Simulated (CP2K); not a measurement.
**A series of single points on TiC**

System: TiC (Fm-3m, 2 atoms in the cell).
Method: Kohn-Sham DFT of a periodic cell, r2SCAN, GTH-SCAN with UZH-TZVP basis, no spin polarisation (CP2K 2026.2).

The 6 runs differ only in the geometry, by an even scaling of the cell at fixed fractional positions. The structure derives from a Materials Project entry.

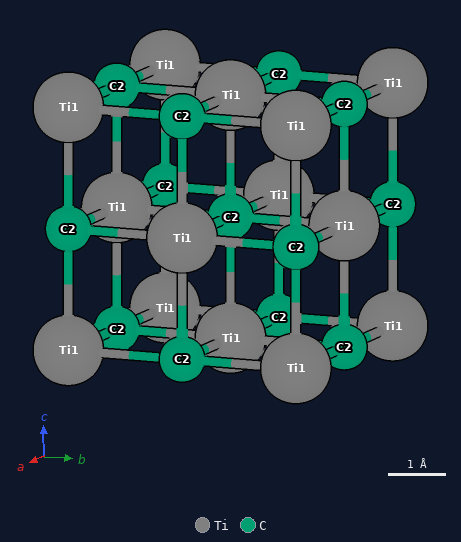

Figure 1. The structure of run 4 (ball-and-stick view of the cell 4 times as large as that of the calculation, set on its symmetry axes, seen slightly off an axis; atoms are numbered from 1 in the order of the input). An atom can appear more than once, as a periodic image.

**Input of run 4**
```
&GLOBAL
  PROJECT tic_eos
  RUN_TYPE ENERGY_FORCE
  PRINT_LEVEL LOW
&END GLOBAL
&FORCE_EVAL
  METHOD QS
  STRESS_TENSOR ANALYTICAL
  &DFT
    BASIS_SET_FILE_NAME BASIS_MOLOPT_UZH
    POTENTIAL_FILE_NAME POTENTIAL_UZH
    WFN_RESTART_FILE_NAME previous-RESTART.kp
    &MGRID
      CUTOFF 675
      REL_CUTOFF 60
      NGRIDS 4
    &END MGRID
    &QS
      METHOD GPW
      EPS_DEFAULT 1.0E-9
    &END QS
    &KPOINTS
      SCHEME MONKHORST-PACK 11 11 11
      GAMMA_CENTERED T
      SYMMETRY T
      SYMMETRY_BACKEND SPGLIB
    &END KPOINTS
    &SCF
      SCF_GUESS RESTART
      EPS_SCF 1.0E-6
      MAX_SCF 100
      ADDED_MOS 13
      CHOLESKY OFF
      EPS_EIGVAL 1.0E-7
      &DIAGONALIZATION ON
        ALGORITHM STANDARD
      &END DIAGONALIZATION
      &MIXING ON
        METHOD BROYDEN_MIXING
        ALPHA 0.4
        BETA 1.5
        NBUFFER 8
      &END MIXING
      &SMEAR ON
        METHOD FERMI_DIRAC
        ELECTRONIC_TEMPERATURE [K] 300.557
      &END SMEAR
    &END SCF
    &XC
      &XC_FUNCTIONAL
        &MGGA_X_R2SCAN
        &END MGGA_X_R2SCAN
        &MGGA_C_R2SCAN
        &END MGGA_C_R2SCAN
      &END XC_FUNCTIONAL
    &END XC
    &PRINT
      &KPOINTS ON
      &END KPOINTS
      &MULLIKEN ON
      &END MULLIKEN
      &MO ON
        ENERGIES T
        OCCUPATION_NUMBERS T
        &EACH
          QS_SCF 0
        &END EACH
        ADD_LAST NUMERIC
      &END MO
    &END PRINT
  &END DFT
  &SUBSYS
    &CELL
      A 3.0830729227 0.0000000000 0.0000000000
      B 1.5415364614 2.6700194729 0.0000000000
      C 1.5415364614 0.8900064910 2.5173185002
      PERIODIC XYZ
    &END CELL
    &COORD
      SCALED
      Ti  0.0000000000 0.0000000000 0.0000000000
      C   0.5000000000 0.5000000000 0.5000000000
    &END COORD
    &KIND Ti
      BASIS_SET TZVP-MOLOPT-SCAN-GTH-q12
      POTENTIAL GTH-SCAN-q12
    &END KIND
    &KIND C
      BASIS_SET TZVP-MOLOPT-SCAN-GTH-q4
      POTENTIAL GTH-SCAN-q4
    &END KIND
    &PRINT
      &ATOMIC_COORDINATES ON
      &END ATOMIC_COORDINATES
      &CELL ON
      &END CELL
    &END PRINT
  &END SUBSYS
  &PRINT
    &FORCES ON
    &END FORCES
    &STRESS_TENSOR ON
    &END STRESS_TENSOR
  &END PRINT
&END FORCE_EVAL
```

Command:
```bash
OMP_NUM_THREADS=1 cp2k.psmp -i tic_eos.inp -o tic_eos.out
```

Run 3 differs from it as follows:
```diff
-      A 3.0830729227 0.0000000000 0.0000000000
-      B 1.5415364614 2.6700194729 0.0000000000
-      C 1.5415364614 0.8900064910 2.5173185002
+      A 3.0422327110 0.0000000000 0.0000000000
+      B 1.5211163555 2.6346508120 0.0000000000
+      C 1.5211163555 0.8782169374 2.4839726070
```

**Results, with one run withheld**

```csv
run,volume per atom (Å³),"free energy per atom, from the lowest run given (meV)",pressure (GPa)
1,9.548,30.99,18.82
2,9.752,11.50,12.04
3,9.955,?,?
4,10.361,0.00,−4.54
5,10.564,8.65,−9.03
6,10.767,22.72,−13.09
```

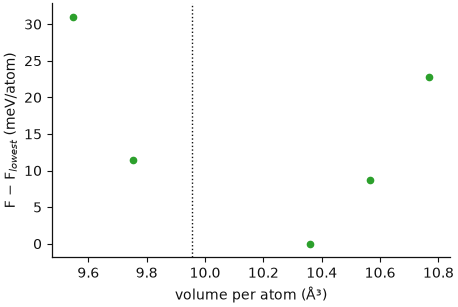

Figure 2. Free energy per atom of the runs given; the dotted line marks run 3.

Estimate the energy of run 3 from the others.

A cubic polynomial in V^(−2/3) (the Birch–Murnaghan form), fitted to the 5 runs given, misses them by at most 0.08 meV per atom. With x = V^(−2/3) − 0.21289 Å⁻², it reads F = −3.0255 − 194.58 x + 4.0498e+05 x² + 9.7628e+05 x³ (meV per atom). At run 3 it gives 0.54 meV per atom, and the run itself gives 0.19. The slope of the fit gives a pressure −dF/dV of 5.63 GPa there, and the run prints 5.91 GPa. The two needn't agree exactly: the fit is approximate, and the printed stress carries an error of its own. The fit has its minimum at 10.163 Å³ per atom, where V d²F/dV² gives 258 GPa: the bulk modulus at this level, since symmetry fixes the shape and the positions.

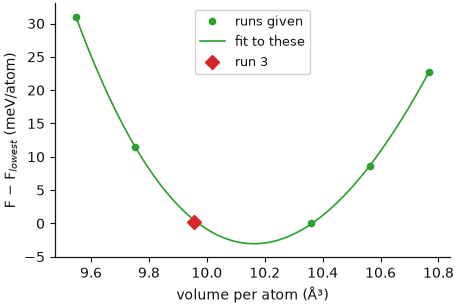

Figure 3. The fit and the withheld run.

**Some lines of the output (run 3)**
```
[...]
  Total energy:                                               -63.69224369329216
  Total energy (extrapolated to T->0):                        -63.69223193743166
 MO| E(Fermi):            0.458439 a.u.         12.474760 eV
 MO| Band gap:            0.232291 a.u.          6.320969 eV
 MO| Band gap:            0.206140 a.u.          5.609349 eV
 MO| Band gap:            0.155779 a.u.          4.238966 eV
 MO| Band gap:            0.093815 a.u.          2.552829 eV
 MO| Band gap:            0.087723 a.u.          2.387064 eV
 MO| Band gap:            0.149369 a.u.          4.064542 eV
 MO| Band gap:            0.200738 a.u.          5.462345 eV
 MO| Band gap:            0.229521 a.u.          6.245597 eV
 MO| Band gap:            0.205735 a.u.          5.598340 eV
 MO| Band gap:            0.170928 a.u.          4.651175 eV
 MO| Band gap:            0.124173 a.u.          3.378929 eV
```

Run times: 6 timed runs behind this (r2SCAN single point; inputs of 2 atoms) took 4.4 to 6 min of wall time each (median 4.8 min), on one thread of Arm Neoverse V2. The hosts were shared with other jobs.
